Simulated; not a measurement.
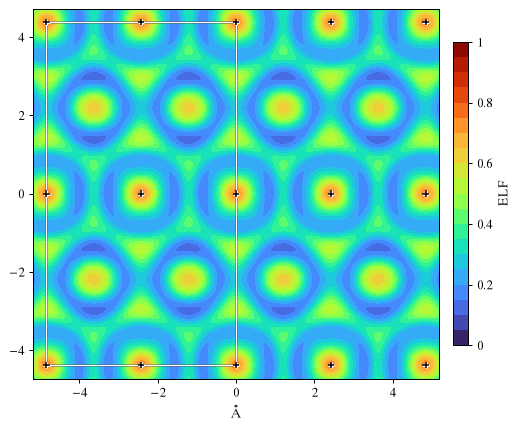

The ELF on a plane through atoms (crosses mark nuclei in the plane).

The calculation used DFT r2SCAN, scalar-relativistic, plane waves, PAW.

Candidates:
A. ScCu, a = 3.27 Å, b = 3.27 Å, c = 3.27 Å, α = 90.00°, β = 90.00°, γ = 90.00°. Space group Pm-3m; changed on purpose from its base cell (volume × 1.03); computed pressure about −3 GPa in this cell; computed without spin polarisation.
B. Li$_{2}$Ca, a = 8.81 Å, b = 8.81 Å, c = 8.81 Å, α = 90.00°, β = 90.00°, γ = 90.00°. Space group Fd-3m.
C. Ta$_{2}$Ni, a = 6.19 Å, b = 6.19 Å, c = 4.84 Å, α = 90.00°, β = 90.00°, γ = 90.00°. Space group I4/mcm; computed without spin polarisation.

> Which system is this?

Candidate C: Ta$_{2}$Ni on the (11̄0) plane of the conventional cell, which holds Ni. Ni–Ni (2.42 Å): the ELF is about 0.35 at the midpoint.

Wall time of the runs: r2SCAN single point (2 atoms), 13 s; r2SCAN cell relaxation (2 runs, 6 atoms), 68 s to 9.2 min each. They ran on one thread of Arm Neoverse V1 or Arm Neoverse V2. This isn't a like-for-like benchmark. The hosts were shared with other jobs. The program was a development build.
